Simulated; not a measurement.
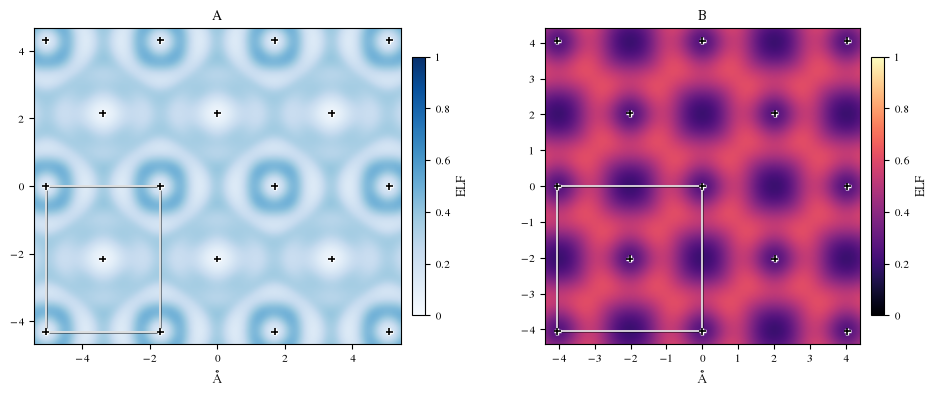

The electron localisation function of 2 systems, each on a plane through atoms (crosses mark nuclei in the plane).

Method: Kohn-Sham DFT of a periodic cell, LDA, all-electron PAW datasets made for the crystal.

System 1: Al, the (100) plane of the conventional cell. Space group Fm-3m; computed pressure about −4 GPa in this cell.

```yaml
crystal:
  lattice:
    - [4.04961, 0.00000, 0.00000]
    - [0.00000, 4.04961, 0.00000]
    - [0.00000, 0.00000, 4.04961]
  atoms:
    - { symbol: Al, position: [0.00000, 0.00000, 0.00000] }
    - { symbol: Al, position: [0.50000, 0.50000, 0.00000] }
    - { symbol: Al, position: [0.50000, 0.00000, 0.50000] }
    - { symbol: Al, position: [0.00000, 0.50000, 0.50000] }
```

System 2: TaRu, the (110) plane of the conventional cell. Space group P4/mmm; computed pressure about −10 GPa in this cell.

```cif
data_structure
_symmetry_space_group_name_H-M 'P 1'
_symmetry_Int_Tables_number 1
_cell_length_a 3.0530
_cell_length_b 3.0530
_cell_length_c 3.3890
_cell_angle_alpha 90.000
_cell_angle_beta 90.000
_cell_angle_gamma 90.000
_cell_volume 31.59
loop_
_atom_site_label
_atom_site_type_symbol
_atom_site_fract_x
_atom_site_fract_y
_atom_site_fract_z
_atom_site_occupancy
Ta1 Ta 0.50000 0.50000 0.50000 1
Ru1 Ru 0.00000 0.00000 0.00000 1
```

Question: Match each panel to its system.

Answer: Panel A is system 2, TaRu: the plane holds Ta and Ru. Ta–Ru (2.74 Å): the ELF is about 0.30 at the midpoint. Panel B is system 1, Al: the plane holds Al. Al–Al (2.86 Å): the ELF peaks at about 0.60 between the atoms.

Time and hardware: of two timed runs behind this, the shorter took 1.3 s of wall time and the longer 52 s, on one thread of Arm Neoverse V2 or Intel Xeon Platinum 8259CL (Skylake/Cascade Lake). Launch command: `dft run input.yaml --threads 1 --pin off --max-ram 2560MiB --backend cpu --events-out ev --progress --plain --runs-dir out`. The hosts were shared, so the times are rough. The program was a development build.
